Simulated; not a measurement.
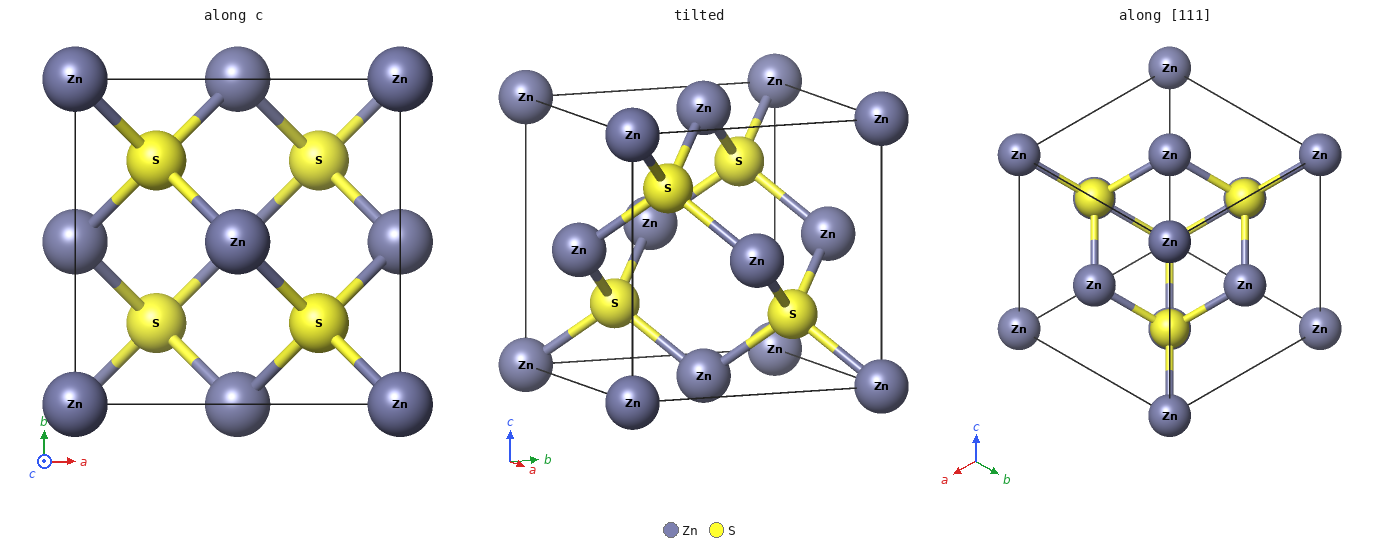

Drawn in the ball-and-stick manner and seen along the c axis, slightly off an axis and along [111]. One conventional unit cell is framed, with atoms on its boundary repeated.

The stoichiometry is ZnS. The symmetry is that of F-43m (No. 216), on a face-centred cubic lattice. The prototype is zinc blende (sphalerite type). It has 8 atoms to the cell (4 Zn, 4 S). Zn bonds to four S in a tetrahedral arrangement. S is linked to four Zn in a tetrahedral arrangement. The bonds build a three-dimensional framework.

The structure comes from a structure as deposited in the Crystallography Open Database. The cell was then strained or its atoms displaced on purpose. A calculation with the program used it as input.

The PBE phonon run behind this took 85 s of wall time on one thread of Arm Neoverse V1, with a peak memory of 0.58 GiB. The host was shared, so the time is rough. The program was a development build.
